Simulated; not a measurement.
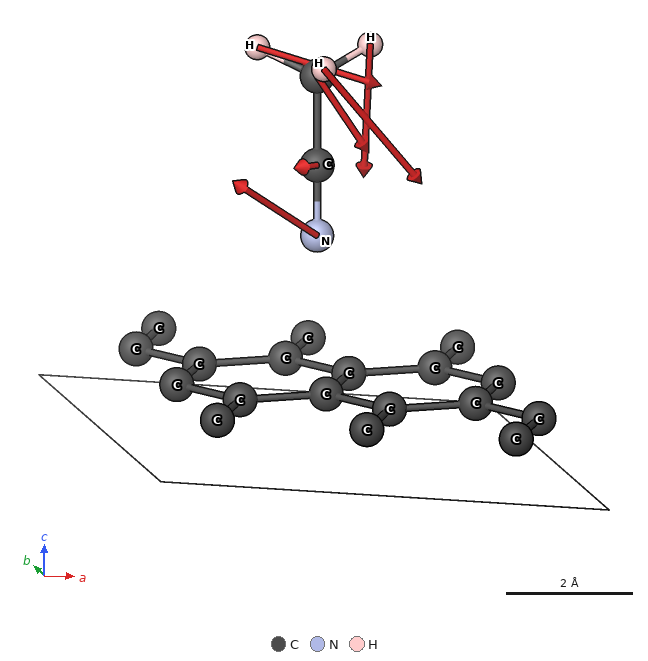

This is a constrained relaxation of a slab of composition H₃C₂₀N (cut from the R-3m phase). The starting structure is drawn; red arrows show the displacements, at their true length.

A ball-and-stick model of the cell of the calculation, outlined in the plane, without the vacuum (origin shifted), seen slightly off an axis.

Case: 1 MeCN a cell, upright, over a bridge C-C site. The slab is the (0 0 1) face of C with MeCN on it. 1 atoms are held fixed.

All numbers below come from DFT PBE+D3(BJ), scalar-relativistic, plane waves, PAW. Settings: plane-wave cutoff 420 eV; k-point mesh 3 × 3 × 1; occupations gaussian; smearing width 0.05 eV; no spin polarisation; dipole correction; atoms relaxed in a fixed cell; force threshold 0.04 eV/Å; at most 100 steps.

> What did the optimiser do to the structure, and how much energy did it gain?

Over 41 geometry steps the energy falls by 1.392 eV per cell of the calculation. Largest force component: 2.5 eV/Å at the start, 0.026 eV/Å at the end. The forces were under the threshold at step 36 (counted from 0), but the run went on from there. An H atom moves most: 2.75 Å at 40° to the normal (−c side). Largest moves by element: H 2.75 Å, N 2.08 Å, C 1.64 Å. The cell stays as it was. Near-neighbour distances that change, for instance: C–H 1.109 → 1.098 Å, C–C 1.463 → 1.453 Å, C–C 1.423 → 1.429 Å, C–N 1.157 → 1.162 Å.

Limits of the set-up: the periodic images lie only 7.4 Å apart, so the values are limited by the cell's size.

Time and hardware: the PBE+D3(BJ) relaxation behind this (24 atoms in its input) needed 20 min of wall time on 2 threads of Arm Neoverse V1, with a peak memory of 1.3 GiB. Launch command: `dft run input.yaml --threads 2 --pin off --max-ram 6144MiB --backend cpu --events-out ev --progress --plain --runs-dir out`. The host was shared with other jobs. The program was a development build.
